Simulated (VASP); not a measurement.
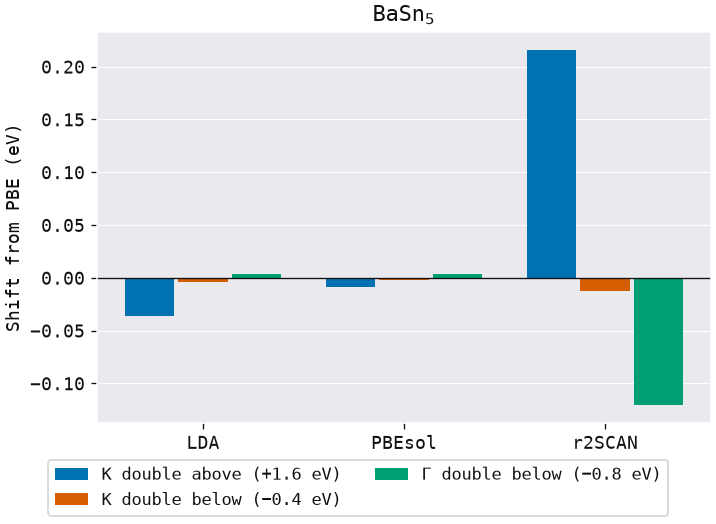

Levels near the Fermi level of BaSn$_{5}$, space group P6/mmm, 6 atoms in the cell (a = 5.346 Å, c = 7.064 Å (hexagonal axes)), a metal, by four methods on one cell, as shifts from PBE. Each level is counted from the Fermi level of its run and named by k point, degeneracy (spin aside) and side; the legend gives its PBE energy.

Which method departs most from PBE, and how?

Answer. r2SCAN: it moves K double above by +0.22 eV, K double below by −0.01 eV and Γ double below by −0.12 eV. At these levels the other methods stay within 0.04 eV of PBE.

```
method  K double above (eV)  K double below (eV)  Γ double below (eV)
   LDA                 1.60                −0.43                −0.84
   PBE                 1.64                −0.42                −0.84
PBEsol                 1.63                −0.43                −0.84
r2SCAN                 1.85                −0.44                −0.96
```

Settings. LDA: VASP PAW LDA potentials, release 64 (Ba_sv, Sn_d), 9×9×5 k mesh, 520 eV cutoff, Methfessel-Paxton smearing of 0.1 eV (VASP). PBE: VASP PAW PBE potentials, release 64 (Ba_sv, Sn_d), 9×9×5 k mesh, 520 eV cutoff, Methfessel-Paxton smearing of 0.1 eV (VASP). PBEsol: VASP PAW PBE potentials, release 64 (Ba_sv, Sn_d), 9×9×5 k mesh, 520 eV cutoff, Methfessel-Paxton smearing of 0.1 eV (VASP). r2SCAN: VASP PAW PBE potentials, release 64 (Ba_sv, Sn_d), 9×9×5 k mesh, 520 eV cutoff, Methfessel-Paxton smearing of 0.1 eV (VASP). No run carries moments or holds spin-orbit coupling.

Spin-orbit coupling is left out, which matters for Ba and Sn. The cell was derived from a database entry in an earlier step, so it needn't be the measured one. PBEsol and r2SCAN: the PAW data sets were made with another functional. The Fermi levels are those of this mesh and smearing.

Wall-clock times with 6 atoms in the input: LDA band structure, 2.2 min; PBE band structure, 2.3 min; PBEsol band structure, 3.4 min; r2SCAN band structure, 11 min. They ran on 4 MPI ranks of AMD EPYC 9R45 (Zen 5) or Intel Xeon 6975P-C (Granite Rapids). Launch command: `mpirun -np 4 vasp_std > vasp.out`. Each time covers all that its run computed. The hosts were shared with other jobs.
